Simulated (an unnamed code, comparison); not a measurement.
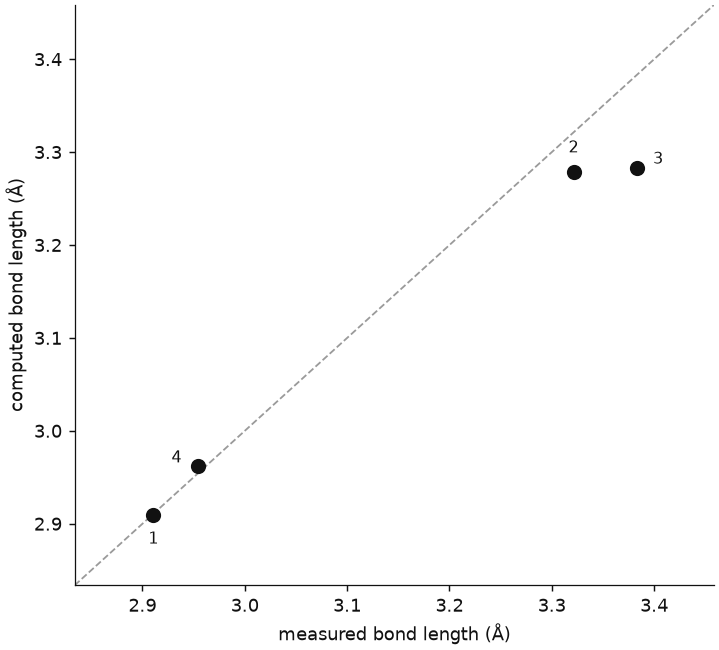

Figure. Comparison of calculated and measured values of the bond length for Ba₅In₄Bi₅ (tetragonal, noncentrosymmetric), space group P4nc (No. 104). The dashed line marks perfect agreement. Points: 1 = In-Bi(c) no.1; 2 = In-Bi(a) no.3; 3 = In-Bi(c) no.4; 4 = In-In no.2.

The measurement: single crystal X-ray diffraction; bulk crystal.

The mean deviation, computed less measured, is −0.034 Å and the mean absolute deviation 0.038 Å. The largest miss is that of In-Bi(c) no.4: 3.283 computed against 3.383 Å measured. The values, computed (measured): In-Bi(c) no.1 2.909 (2.911); In-Bi(a) no.3 3.278 (3.321); In-Bi(c) no.4 3.283 (3.383); In-In no.2 2.962 (2.954).

How it was computed, with the unnamed code: density functional and related methods for the ideal system with static nuclei, beside a published experiment.

```tsv
setting	value
measurement temperature	293 K
method	PBEsol
wave cutoff	420 eV
k mesh	4x4x4
```

Notes kept with the whole set of runs made for this paper; some concern runs or levels that aren't shown here:
- Cells, moduli and phonons were computed without spin-orbit coupling.
- Plain PBE (with or without D3, U or spin-orbit coupling) is not among the levels shown.
- r2SCAN is not among the levels shown.

Time and hardware: 5 of the runs behind this (unnamed code; inputs of 28 atoms) took 5.3 s to 11 min of wall time each (median 2.9 min), on 8 threads of AMD EPYC 9R45 (Zen 5) or Arm Neoverse V2. Of these: PBEsol single point, 5.3 s; PBEsol cell relaxation, 3.4 min. Each time covers all that its run computed. The hosts were shared, and the unnamed code was a development build.
